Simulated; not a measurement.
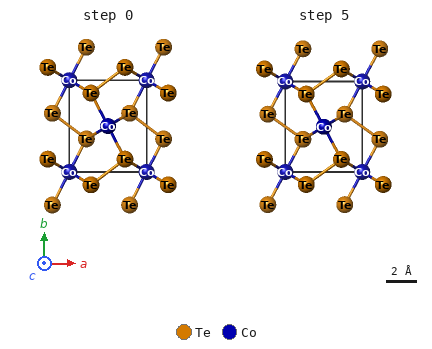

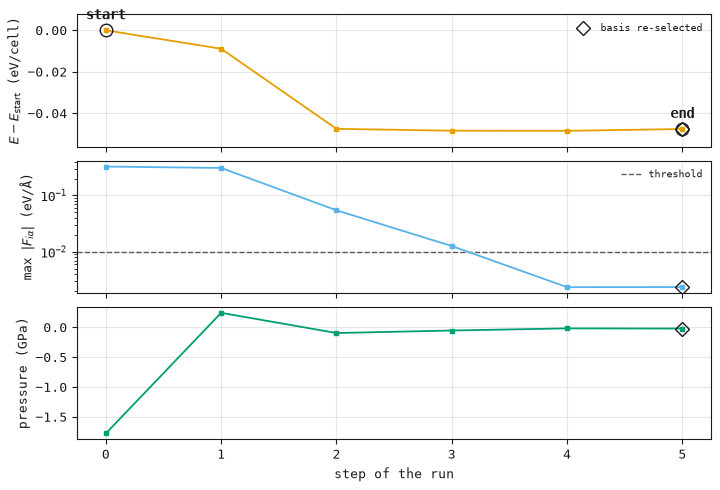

First and last geometry of a relaxation of solid CoTe$_{2}$ (set up in Pnnm), with the history of the run. Style: ball-and-stick. Shown: the cell of the calculation, along the c axis.

The run lets cell and atoms move.

Theory: Kohn-Sham DFT of a periodic cell, PBE with D3(BJ), built-in PAW.

Input file:
```yaml
crystal:
  lattice:
    - [5.301, 0.0, 0.0]
    - [0.0, 6.298, 0.0]
    - [0.0, 0.0, 3.882]
  atoms:
    - { symbol: Te, position: [0.72, 0.14, 0.5] }
    - { symbol: Te, position: [0.78, 0.64, 0.0] }
    - { symbol: Te, position: [0.28, 0.86, 0.5] }
    - { symbol: Te, position: [0.22, 0.36, 0.0] }
    - { symbol: Co, position: [0.5, 0.5, 0.5], spin: 2.0 }
    - { symbol: Co, position: [0.0, 0.0, 0.0], spin: 2.0 }
hamiltonian:
  xc: pbe
  pseudopotentials: { kind: paw }
  dispersion: d3bj
magnetization:
  spin_polarized: true
kpoints:
  mp_grid: { grid: [5, 4, 7] }
scf:
  occupations: { method: fermi_dirac, width: 0.05 }
output:
  forces: true
  stress: true
relax:
  f_tol: 0.01
  max_steps: 40
  cell: { stress_tol: 0.05 }
```

Run as
```bash
dft run input.yaml --threads 2 --pin off --max-ram 5632MiB --backend cpu --events-out ev --progress --plain --runs-dir out
```

What do the curves and the structures tell?

Answer. It converged. The largest moves relative to the cell, 0.043 Å, are those of Te atoms. Co stays in place. The volume changes by −2.2 %, with a 5.301 → 5.279 Å (−0.4 %), b 6.298 → 6.210 Å (−1.4 %), c 3.882 → 3.868 Å (−0.4 %). Some distances before and after: Co–Te 2.598 → 2.559 Å, Te–Te 2.924 → 2.961 Å, Co–Te 2.550 → 2.545 Å. Among the angles between lasting bonds that change: Te–Te–Co 99.9° → 97.4°. The space group stays Pnnm (No. 58). After 4 accepted moves (5 points after the start) the energy has fallen by 47.6 meV per cell of the calculation. The largest force component goes from 0.33 to 0.0024 eV/Å. Pressure: −1.78 GPa at the start and −0.02 GPa at the end. At 1 point the geometry stayed and the basis and grid were re-selected for the new cell (energy shift of 0.9 meV per cell of the calculation at most each time). The program noted that the starting moments weren't kept.

| step | E − E(0), meV/atom | largest force component, eV/Å | pressure, GPa | volume, Å³/atom | note |
| --- | --- | --- | --- | --- | --- |
| 0 | 0.00 | 0.3260 | -1.78 | 21.601 |  |
| 1 | -1.48 | 0.3079 | 0.24 | 21.130 |  |
| 2 | -7.91 | 0.0546 | -0.09 | 21.143 |  |
| 3 | -8.06 | 0.0127 | -0.05 | 21.139 |  |
| 4 | -8.07 | 0.0024 | -0.02 | 21.133 |  |
| 5 | -7.93 | 0.0024 | -0.02 | 21.133 | same geometry, new basis |

The PBE+D3(BJ) cell relaxation behind this (6 atoms in its input) took 74 s (wall time) on 2 threads of Intel Xeon 6975P-C (Granite Rapids), with a peak memory of 0.8 GiB. The host was shared with other jobs. The program was a development build.
